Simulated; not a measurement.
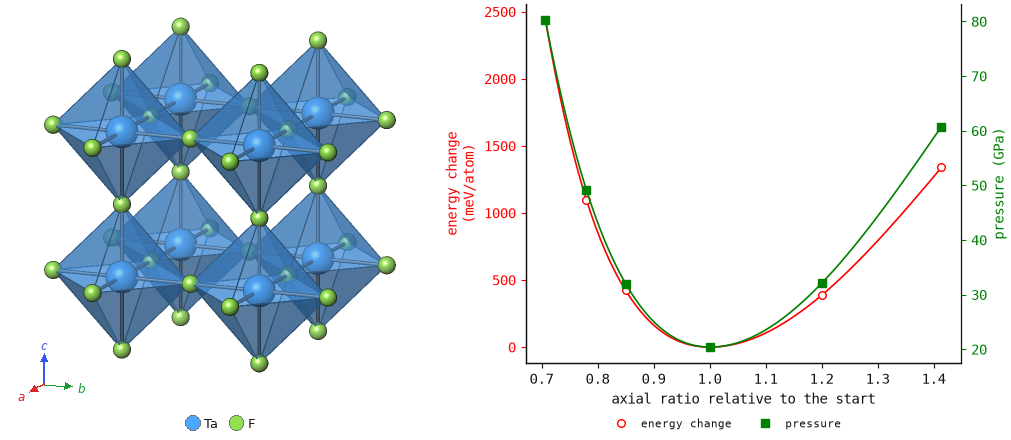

**Figure.** Energy change and pressure against relative axial ratio for TaF₃, space group Pm-3m (No. 221). The cell is drawn beside the plot.

The energy change is 2436 meV/atom at relative axial ratio 0.707 and 1339 meV/atom at 1.414; the lowest computed point is at relative axial ratio 1.000 (0 meV/atom). The pressure goes from 80.2 GPa at relative axial ratio 0.707 to 60.8 GPa at 1.414, not monotonically, with a low of 20.4 GPa at 1.000.

How it was computed, with an electronic-structure code: deformation of a crystal at fixed volume, lengths along the axis scaled against those across it, fractional coordinates fixed, by plane-wave density functional theory with PAW datasets, free energies less that of the undisturbed cell, pressure positive in compression; scalar-relativistic. Level: PBEsol, no spin polarisation.

```
       setting                              value
   wave cutoff                             420 eV
        k mesh                           14×14×14
   occupations                           Gaussian
smearing width                            0.15 eV
       k shift             (0, 0, 0) (mesh steps)
         start                           as given
          path                         tetragonal
axis direction  (0, 0, 1) (Cartesian unit vector)
```

Starting cell:
```
CELL_PARAMETERS angstrom
3.90120 0.00000 0.00000
0.00000 3.90120 0.00000
0.00000 0.00000 3.90120
ATOMIC_POSITIONS crystal
Ta 0.00000 0.00000 0.00000
F 0.50000 0.00000 0.00000
F 0.00000 0.50000 0.00000
F 0.00000 0.00000 0.50000
```

Keep in mind: atoms far too close at some points of the scan; reference crystal is not relaxed.

Timing: 6 of the runs behind this (PBEsol single point; inputs of 4 atoms) took 8 to 9.9 s of wall time each (median 9 s), on one thread of Arm Neoverse V1 (where recorded). Launch command of the longest: `dft run input.yaml --threads 1 --pin off --max-ram 2560MiB --backend cpu --events-out ev --progress --plain --runs-dir out`. Some hosts were shared, and the program was a development build.
